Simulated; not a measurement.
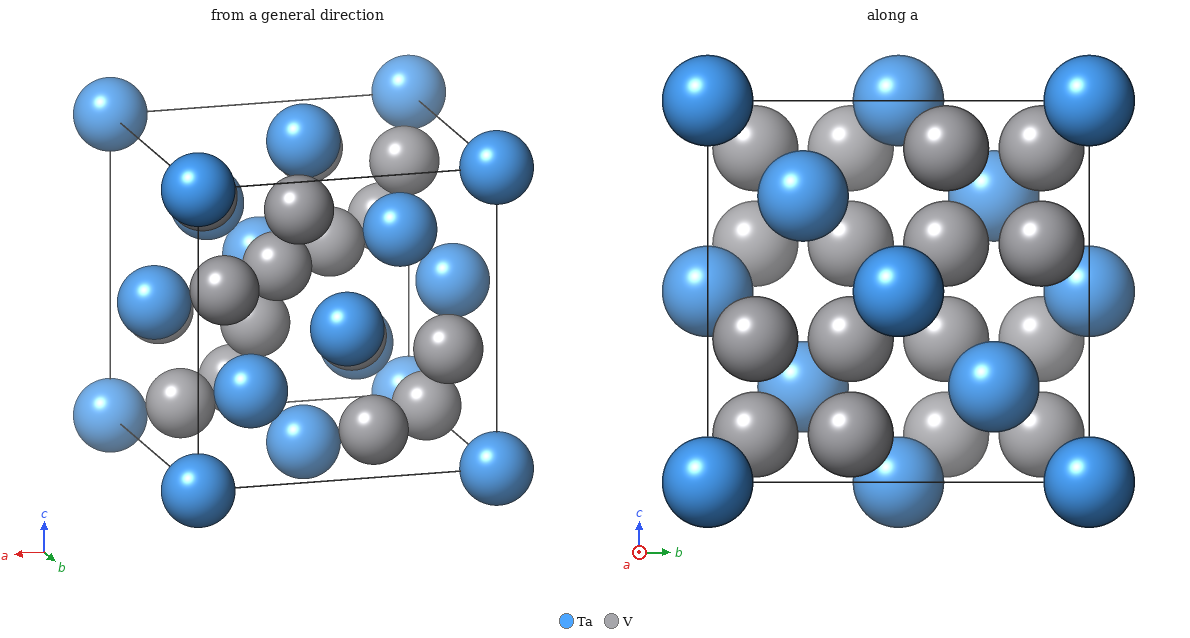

The crystal in a spheres-only representation, seen from a general direction and along the a axis. The wireframe shows the conventional unit cell.

**What is the chemical formula?**

TaV$_{2}$. The cell holds 8 Ta, 16 V, counting shared atoms by their share.

**What kind of lattice is this?**

Face-centred cubic.

**Give the space group.**

Fd-3m (No. 227), with Ta on 8a and V on 16d.

The initial geometry was a structure as deposited in the Crystallography Open Database. Earlier steps of the study may have refined or changed the cell and positions. An electronic-structure calculation with the program was run on it.

Timing: a run of the PBE single point behind this (6 atoms in its input) took 18 s on one thread of AMD EPYC 7R13 (Zen 3), with a peak memory of 0.58 GiB. The host was shared, so the time is rough. The program was a development build.
